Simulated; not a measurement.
# ErSi (Cmcm): notebook

One crystal, ErSi, is run at these levels: PBEsol; tasks: single point.

Program: an electronic-structure code. These are calculated values, not measurements. Logs are shortened: lines on timing, memory, paths and dates and some standing lists are left out, and cuts for length are marked.

**1. The crystal as given**

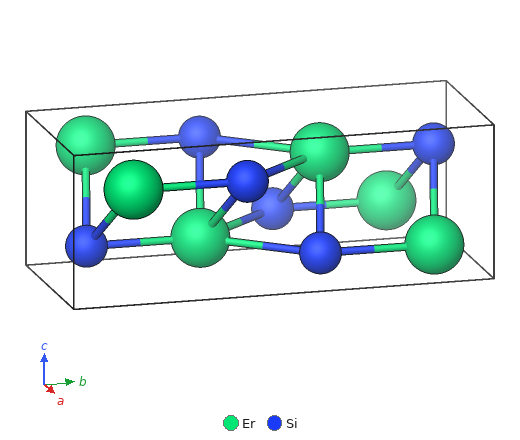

The structure, seen slightly off an axis (erbium green, silicon blue).

**2. Single point, PBEsol, collinear spin, ferrimagnetic start**

The input, input.yaml:

```yaml
crystal:
  lattice:
    - [2.0975, -5.1765, 0.0]
    - [2.0975, 5.1765, 0.0]
    - [0.0, 0.0, 3.779]
  atoms:
    - { symbol: Er, position: [0.142, 0.858, 0.25], spin: 3.0 }
    - { symbol: Er, position: [0.858, 0.142, 0.75], spin: -1.5 }
    - { symbol: Si, position: [0.413, 0.587, 0.25] }
    - { symbol: Si, position: [0.587, 0.413, 0.75] }
hamiltonian:
  xc: pbesol
  pseudopotentials: { kind: paw }
magnetization:
  spin_polarized: true
kpoints:
  mp_grid: { grid: [7, 7, 7] }
scf:
  occupations: { method: fermi_dirac, width: 0.05 }
output:
  forces: true
  stress: true
  eigenvalues: true
```

Potentials or basis: built-in PAW.

Run with:

```sh
$ dft run input.yaml --threads 2 --pin off --max-ram 5632MiB --backend cpu --events-out ev --progress --plain --runs-dir out
```

Log:

```text
Warning: where an SCF of this run starts from atoms to list the orders of its open shells, Er (site 1, from 0) starts with -2.52 μB on its 4f shell, in the place of the -1.50 μB that the deck gives it: an open f shell starts with all that it can hold by Hund's first rule. To start from spheres of the given moment, type scf.initial_density.shell_occupations: []
Warning: RAYON_NUM_THREADS=2 ignored (pool sized by the plan → 2); use --threads N
Engine: dft, aarch64-unknown-linux-gnu
Pseudopotentials: kind: paw
Pseudopotential: Er, paw, valence charge 22, recommended cutoff 420 eV (normal), Er.paw
Pseudopotential: Si, paw, valence charge 4, recommended cutoff 420 eV (normal), Si.paw
Functional definition: PBEsol
  exchange = pbesol_x
  correlation = pbesol_c
Crystal: 4 atoms, lattice volume = 82.063 Å³
Basis set: ecut = 420 eV, 1611 PW (Γ), exchange–correlation on 80×80×54 points (8 copies of the dense FFT grid, shifted against one another)
Bands: 34, of which v1, the nominal top of the filled ones, is band 26 counted from 1 (25 counted from 0)
Symmetry: 4 space group operations
Space group: Amm2 (ITA 38), of the structure as read, at distance tolerance 4.3e-5 Å
Magnetic group: BNS 38.187 (UNI 285), of the structure as read, at distance tolerance 4.3e-5 Å
k-points: 64 of 343 (time reversal used)
Non-local potential: Er, projectors of the file, l = 0: 3, l = 1: 2, l = 2: 2, l = 3: 3
Non-local potential: Si, projectors of the file, l = 0: 2, l = 1: 2, l = 2: 2
PAW form: soft (Blöchl's): semilocal exchange-correlation on the pseudo side does not see the compensation charge
PAW frozen core: Er, regenerated for the run's functional, and the local potential with it (the file was generated under x = pbe(κ = 0.804, μ = 0.2195149727645171), c = pbe(β = 0.06672455060314922))
PAW frozen core: Si, regenerated for the run's functional, and the local potential with it (the file was generated under x = pbe(κ = 0.804, μ = 0.2195149727645171), c = pbe(β = 0.06672455060314922))
PAW one-centre angular grid: Er, 590 points (default); XC on 64 Gauss nodes
PAW one-centre angular grid: Si, 110 points (default); XC on 64 Gauss nodes
Initial density: superposition of atomic densities (chi_scale 0.1, normalization cell)
Starting moments: Σ|m| = 4.5 μB on 2 of 4 sites
Initial wavefunctions: pseudopotential atomic-orbital guess
Functional: x = pbesol(κ = 0.804, μ = 0.12345679012345678), c = pbesol(β = 0.046)
SCF iter   1: F=—  HF=-25194.763197 eV  |F-HF|=—  |Δ(HF+E_count)|=         —  Δρ=2.46e-2 (↑2.46e-2 ↓2.34e-2)  dr2=1.84e0  dr2_m=2.60e-2  M=0.109 μB ∫|m|=5.158 μB  β_m=0.30  ethr=3.10e-3  ⟨swp⟩=7.2  Hψ=20250  notcnv=0
Mixer restart at iter 1: flushing history
preconditioner: auto → Kerker (q_TF=auto, 2.529 Å⁻¹)  [metal: Δε(μ)=0.001 eV  Ē_g=8.978 eV  σ=0.050 eV  W_gap=0.00  n_scr=26 (ndim 8)  ℏωp=28.4 eV  f_vac=0.000  D(μ)=42.03/eV (n_scr^D=1254)]
spin=Collinear: Kerker preconditioning applied to the charge; magnetization (m = ρ↑ − ρ↓) channel mixes plain (no charge-response kernel on spin).
SCF iter   2: F=—  HF=-25192.698458 eV  |F-HF|=—  |Δ(HF+E_count)|=    2.06e0  Δρ=1.36e-2 (↑1.36e-2 ↓1.27e-2)  dr2=6.48e-1  dr2_m=1.61e-2  M=0.090 μB ∫|m|=5.143 μB  β_m=0.41  ethr=3.10e-3  ⟨swp⟩=3.0  Hψ=8467  notcnv=0
SCF iter   3: F=—  HF=-25192.603251 eV  |F-HF|=—  |Δ(HF+E_count)|=   9.52e-2  Δρ=1.04e-2 (↑1.04e-2 ↓1.01e-2)  dr2=3.77e-1  dr2_m=1.04e-2  M=0.060 μB ∫|m|=5.168 μB  β_m=0.46  ethr=1.25e-3  ⟨swp⟩=3.6  Hψ=8964  notcnv=0  defer=3
SCF iter   4: F=—  HF=-25192.100673 eV  |F-HF|=—  |Δ(HF+E_count)|=   5.03e-1  Δρ=2.34e-3 (↑2.30e-3 ↓2.34e-3)  dr2=7.52e-3  dr2_m=1.46e-3  M=0.014 μB ∫|m|=5.187 μB  β_m=0.73  ethr=7.25e-4  ⟨swp⟩=3.9  Hψ=9580  notcnv=0  defer=3
SCF iter   5: F=—  HF=-25192.167048 eV  |F-HF|=—  |Δ(HF+E_count)|=         —  Δρ=1.26e-2 (↑1.26e-2 ↓1.24e-2)  dr2=3.05e-2  dr2_m=5.95e-2  M=0.006 μB ∫|m|=5.236 μB  β_m=0.73  ethr=1.45e-5  ⟨swp⟩=2.4  Hψ=9957  notcnv=0  defer=61
Mixer restart at iter 5: flushing history
SCF iter   6: F=—  HF=-25192.670790 eV  |F-HF|=—  |Δ(HF+E_count)|=         —  Δρ=3.72e-2 (↑3.69e-2 ↓3.72e-2)  dr2=2.60e0  dr2_m=4.97e-1  M=0.685 μB ∫|m|=5.232 μB  β_m=0.73  ethr=1.45e-5  ⟨swp⟩=3.0  Hψ=10523  notcnv=0  defer=62
Mixer restart at iter 6: flushing history
SCF iter   7: F=—  HF=-25193.300226 eV  |F-HF|=—  |Δ(HF+E_count)|=         —  Δρ=3.30e-2 (↑2.95e-2 ↓3.30e-2)  dr2=2.28e0  dr2_m=3.25e-2  M=0.362 μB ∫|m|=5.193 μB  β_m=0.73  ethr=1.45e-5  ⟨swp⟩=6.7  Hψ=21689  notcnv=0  defer=52
Mixer restart at iter 7: flushing history
[... 62 lines left out ...]
iter 1 solved again at ethr=1.50e-11 eV; its pass at ethr=1.92e-6 eV (dr2=7.82e-9 eV) is discarded
SCF iter   1: F=—  HF=-25192.747792 eV  |F-HF|=—  |Δ(HF+E_count)|=         —  Δρ=2.25e-6 (↑1.84e-6 ↓2.25e-6)  dr2=7.81e-9  dr2_m=1.48e-9  M=0.000 μB ∫|m|=5.307 μB  ethr=1.50e-11  ⟨swp⟩=1.0  Hψ=67497  notcnv=0
preconditioner: auto → Kerker (q_TF=auto, 2.529 Å⁻¹)  [metal: Δε(μ)=0.013 eV  Ē_g=9.408 eV  σ=0.050 eV  W_gap=0.07  n_scr=26 (ndim 8)  ℏωp=28.4 eV  f_vac=0.000  D(μ)=10.63/eV (n_scr^D=160)]
spin=Collinear: Kerker preconditioning applied to the charge; magnetization (m = ρ↑ − ρ↓) channel mixes plain (no charge-response kernel on spin).
SCF iter   2: F=—  HF=-25192.747687 eV  |F-HF|=—  |Δ(HF+E_count)|=   1.06e-4  Δρ=4.11e-4 (↑1.80e-4 ↓4.11e-4)  dr2=1.74e-4  dr2_m=3.58e-5  M=0.005 μB ∫|m|=5.309 μB  ethr=1.92e-6  ⟨swp⟩=2.0  Hψ=63966  notcnv=0
SCF iter   3: F=—  HF=-25192.747739 eV  |F-HF|=—  |Δ(HF+E_count)|=   5.24e-5  Δρ=2.62e-4 (↑2.62e-4 ↓1.99e-4)  dr2=1.16e-4  dr2_m=1.81e-5  M=-0.004 μB ∫|m|=5.308 μB  ethr=7.26e-7  ⟨swp⟩=1.5  Hψ=30473  notcnv=0
SCF iter   4: F=—  HF=-25192.747792 eV  |F-HF|=—  |Δ(HF+E_count)|=   5.27e-5  Δρ=7.13e-5 (↑5.81e-5 ↓7.13e-5)  dr2=8.54e-6  dr2_m=1.61e-6  M=-0.001 μB ∫|m|=5.307 μB  ethr=3.97e-7  ⟨swp⟩=1.0  Hψ=24768  notcnv=0
SCF iter   5: F=-25192.747792 eV  HF=-25192.747792 eV  |F-HF|=2.78e-8  |Δ(HF+E_count)|=   4.35e-7  Δρ=3.78e-6 (↑3.78e-6 ↓3.38e-6)  dr2=2.31e-8  dr2_m=4.71e-9  M=-0.000 μB ∫|m|=5.307 μB  ethr=1.92e-10  ⟨swp⟩=2.1  Hψ=32647  notcnv=0
an SCF along what the orbitals of the run's state read of its open shells (or to have them read: on a GPU, or by another smearing), with 3 of the crystal's symmetry operations given up (172 k-points in place of 64), reached no lower state that the run goes on to. This is no proof of a minimum
WARN: an SCF from ferromagnetic starting moments (-3.00, -2.58, 0.00, 0.00 Bohr magnetons, atom by atom) was not made, by what the run has read of turns of its moments that order reads lower: the deck asks for what bars it, or types moments that do (magnetization.spin_polarized, in the input reference, names some of the keys), or the run goes by scf.lower_state_search: light, the default, which as a rule tries one only behind a close that has lost an order of both signs, or on which an open d or half-filled 4f shell of a PAW file has lost a moment that was set nearer to Hund's than to what is left; or, under a Hubbard U, one that names an f shell that the input leaves bare beside given moments, or a larger moment for a shell of low spin that is given one. standard, with a start from the atoms, tries one behind each close (in a relaxation, ahead of its steps or at their end). To set out from that order, type those moments (crystal.atoms[].spin; where shells were raised to Hund's moment, beside crystal.symmetry.detect: false) under scf.lower_state_search: light. The bands of the close that named these starting moments, or of the one ahead of a search that led to it (under cold or Methfessel-Paxton smearing those of the Gaussian ahead of it) read a cost of -14.48 meV for the turn to them, carried on from a small turn
SCF converged after 29 iterations
Magnetization: 0.0000 μB (26.0000 up, 26.0000 down)
Absolute magnetization: 5.3008 μB (∫|ρ↑−ρ↓|, with the PAW one-centre terms)
Spin contamination: 2.4587 ħ² per cell (⟨S²⟩ above its minimum at these occupations)
Per-site moments (μB) at R_I (Å): [(2.612437480371753, 1.1573359875), (-2.6124059692133326, 1.1573359875), (-0.00011849249025487121, 1.0768803303045296), (0.00012035388757212889, 1.0768803303045296)]
Free energy (F): -25192.747792 eV
Harris-Foulkes:  -25192.747792 eV  (|F-HF|=7.32e-9)
Internal energy: -25192.656567 eV  (E = F + TS)
E sigma→0 (E₀):  -25192.702180 eV
Entropy (-TS):   -0.091225 eV (-22.806 meV/atom)
Fermi energy:    12.698815 eV
--- Per-component energies (eV) ---
  E_band       = 105.762300
  E_kinetic    = 851.001310
  E_local      = -9462.096897  (includes V_loc(G=0)·N_el)
  E_nonlocal   = 1383.981146
  E_hartree    = 4075.399356
  E_xc         = -504.364290
  E_vxc        = -558.303317  (∫ρ·V_xc dr)
  E_paw        = -15020.298048  (= ΣΔE_a)
  E_vpaw       = -259.619622  (= ΣTr[D̂ρ^β])
  E_aug_tail   = 0.000012  (compensation charges beyond the density's cutoff)
  E_ewald      = -6518.279694
  E_core_change = 2.000538  (= ΣΔE_core)
  E_smearing   = -0.091225  (= −TS)
  E_closure    = 0.000000  (closes the sum)
  Σ components = -25192.747792   (vs F -25192.747792, Δ=0.00e0)
--- Forces (eV/Å), atoms counted from 1 ---
  atom   1  Er    -0.09973183     0.47786820     0.00000000
  atom   2  Er     0.09973293    -0.47788125     0.00000000
  atom   3  Si     0.01187451    -1.49897876     0.00000000
  atom   4  Si    -0.01187033     1.49898564     0.00000000
  max |Σ_I F_I| component: 6.18e-6 eV/Å
--- Stress (GPa, compression-positive) ---
        3.452803       0.078276       0.000000
        0.078522       1.344591       0.000000
        0.000000       0.000000       1.058879
  P = ⅓ Tr σ = 1.9521 GPa (19.521 kbar)
--- Band table (eV; the first three rows and the last of 200) ---
  k-point 0 ↑: bands = ["-36.4271", "-35.3036", "-10.5788", "-10.4781", "-10.3698", "-9.6792", "-9.6739", "-9.5493", "2.6215", "6.6922", "9.7890", "9.8238", "9.8407", "10.0041", "10.5443", "10.5768", "10.6331", "10.6673", "11.1420", "11.7194", "11.8816", "11.9782", "12.0090", "12.0658", "12.4492", "12.7230", "12.8269", "12.8645", "13.6152", "13.9958", "15.1127", "16.0987", "16.2200", "16.4273"]
  k-point 1 ↑: bands = ["-36.4259", "-35.3025", "-10.5652", "-10.4729", "-10.4059", "-9.6846", "-9.6713", "-9.5948", "2.8607", "6.8026", "9.7998", "9.8240", "9.8322", "10.1720", "10.2972", "10.5804", "10.6054", "10.6881", "10.7649", "11.0696", "11.9396", "11.9666", "11.9914", "12.0325", "12.6220", "12.7929", "12.8055", "13.2793", "13.3525", "13.3981", "14.7471", "15.5276", "16.1897", "16.9266"]
  k-point 2 ↑: bands = ["-36.4232", "-35.2998", "-10.5336", "-10.4856", "-10.4612", "-9.7036", "-9.6927", "-9.6616", "3.5443", "6.7762", "9.2233", "9.8183", "9.8394", "9.8566", "10.4817", "10.5678", "10.5957", "10.6417", "10.8360", "10.9352", "11.8026", "11.8743", "12.0034", "12.0060", "12.0757", "12.3938", "12.7799", "12.8656", "12.9480", "13.1978", "15.2927", "15.5652", "16.5070", "17.4700"]
  k-point 99 ↓: bands = ["-36.4201", "-35.2967", "-10.5643", "-10.5313", "-10.5016", "-9.7298", "-9.7101", "-9.6824", "4.9315", "5.8878", "9.2045", "9.6150", "9.8135", "9.8267", "9.9372", "10.5867", "10.6153", "10.6354", "10.6435", "11.0919", "11.3913", "11.9869", "12.0069", "12.0269", "12.0926", "12.3240", "12.6934", "12.8415", "12.8759", "12.9990", "15.4700", "15.8027", "17.4965", "17.8961"]
```

Wall time 9.7 min (2 threads of Arm Neoverse V1, shared host); peak memory 2.4 GiB.

Results:

```yaml
Free_energy: -25192.7478 eV
Pressure: 2.0 GPa
Band_gap_on_the_k_mesh: none (metal or under the smearing width)
Net_moment: 0.00 μB per cell
Absolute_moment: 5.30 μB per cell
Site_moments: Er +2.61, -2.61; Si -0.00, +0.00 μB
```

Levels at points of the mesh, in eV from the Fermi level:
Spin up:
| k point | band 22 | band 23 | band 24 | band 25 | band 26 | band 27 | band 28 | band 29 | band 30 | band 31 |
| --- | --- | --- | --- | --- | --- | --- | --- | --- | --- | --- |
| (0.00, 0.00, 0.00) | -0.72 | -0.69 | -0.63 | -0.25 | 0.02 | 0.13 | 0.17 | 0.92 | 1.30 | 2.41 |
Spin down:
```tsv
k point	band 24	band 25	band 26	band 27	band 28	band 29
(0.00, 0.00, 0.00)	-0.63	-0.25	0.02	0.13	0.17	0.92
```

Caveat: the magnetic or orbital state may not be the lowest; spin-orbit coupling is left out, which moves the levels of the heavy elements; without U or exact exchange the place of the open f shell is unreliable, which can spoil levels, moments and volumes. The state reached can hang on the start; a lower one may exist.

**3. Single point, PBEsol, collinear spin, random start**

input.yaml, as its differences from that of step 2:

```diff
@@ -6,4 +6,4 @@
   atoms:
-    - { symbol: Er, position: [0.142, 0.858, 0.25], spin: 3.0 }
-    - { symbol: Er, position: [0.858, 0.142, 0.75], spin: -1.5 }
+    - { symbol: Er, position: [0.142, 0.858, 0.25], spin: -2.9 }
+    - { symbol: Er, position: [0.858, 0.142, 0.75], spin: -2.22 }
     - { symbol: Si, position: [0.413, 0.587, 0.25] }
```

Potentials or basis: built-in PAW.

Run with:

```sh
$ dft run input.yaml --threads 2 --pin off --max-ram 5632MiB --backend cpu --events-out ev --progress --plain --runs-dir out
```

Run time: 11 min. Hardware: 2 threads of Arm Neoverse V1, shared host; peak memory 2.4 GiB.

Results (log left out):

```yaml
Free_energy: -25192.7700 eV
Pressure: 1.8 GPa
Band_gap_on_the_k_mesh: none (metal or under the smearing width)
Net_moment: -5.28 μB per cell
Absolute_moment: 5.32 μB per cell
Site_moments: Er -2.62; Si +0.01 μB
```

Stress tensor (GPa, compression positive):
```
 3.32  0.00 -0.05
 0.00  1.15  0.00
-0.05  0.00  0.89
```

Levels at points of the mesh, in eV from the Fermi level:
Spin up:
| k point | band 19 | band 20 | band 21 | band 22 | band 23 | band 24 | band 25 | band 26 | band 27 | band 28 |
| --- | --- | --- | --- | --- | --- | --- | --- | --- | --- | --- |
| (0.00, 0.00, 0.00) | -0.66 | -0.63 | -0.59 | -0.15 | -0.05 | 0.06 | 0.08 | 0.12 | 0.20 | 0.25 |
Spin down:
| k point | band 26 | band 27 | band 28 | band 29 | band 30 | band 31 | band 32 | band 33 |
| --- | --- | --- | --- | --- | --- | --- | --- | --- |
| (0.00, 0.00, 0.00) | -1.44 | -0.78 | -0.45 | 0.82 | 1.10 | 2.30 | 3.32 | 3.45 |

Caveat: the magnetic or orbital state may not be the lowest; spin-orbit coupling is left out, which moves the levels of the heavy elements; without U or exact exchange the place of the open f shell is unreliable, which can spoil levels, moments and volumes.
